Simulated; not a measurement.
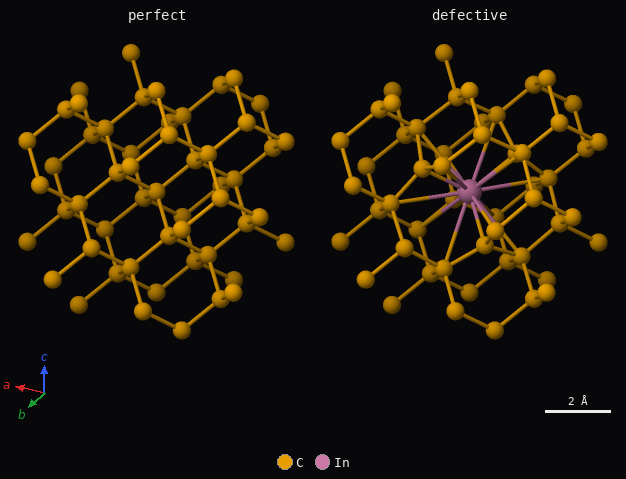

Left: perfect C. Right: the same region with one point defect, after relaxing the atoms in a supercell of 54 sites. A ball-and-stick model of the atoms within 4.6 Å of one point, in a slice 5.0 Å thick across the line of sight, seen from a free direction.

Computed with DFT, PBE, plane-wave PAW, default files, scalar-relativistic. Set-up: plane-wave cutoff 420 eV; k-point mesh 3 × 3 × 3; occupations fermi dirac; smearing width 0.01 eV; no spin polarisation. A uniform background neutralises the charged cell. The axes drawn are those of the host's conventional cell.

Question: Which defect is it?

Answer: A carbon atom is replaced by indium.

The charge state of the cell is −1.

Question: What does the relaxation do around it?

Answer: In the host the C atom has 4 C at 1.54 Å; the In atom ends with 4 C at 1.87 Å. Of the host's atoms, a carbon atom moves furthest from its site, by 0.33 Å. Relaxing the atoms from the host's sites lowers the energy by 18.23 eV.

Limits of the set-up: the periodic images lie only 7.6 Å apart, so the values are limited by the cell's size; the cell is charged, on a uniform background, and energies carry no finite-size correction.

The run behind this (54 atoms in its input) took 3.9 min on one thread of Arm Neoverse N1. Launch command: `dft run input.yaml --threads 1 --pin off --max-ram 3072MiB --backend cpu --events-out ev --progress --plain --runs-dir out`. The machine was shared with other jobs. The program was a development build.
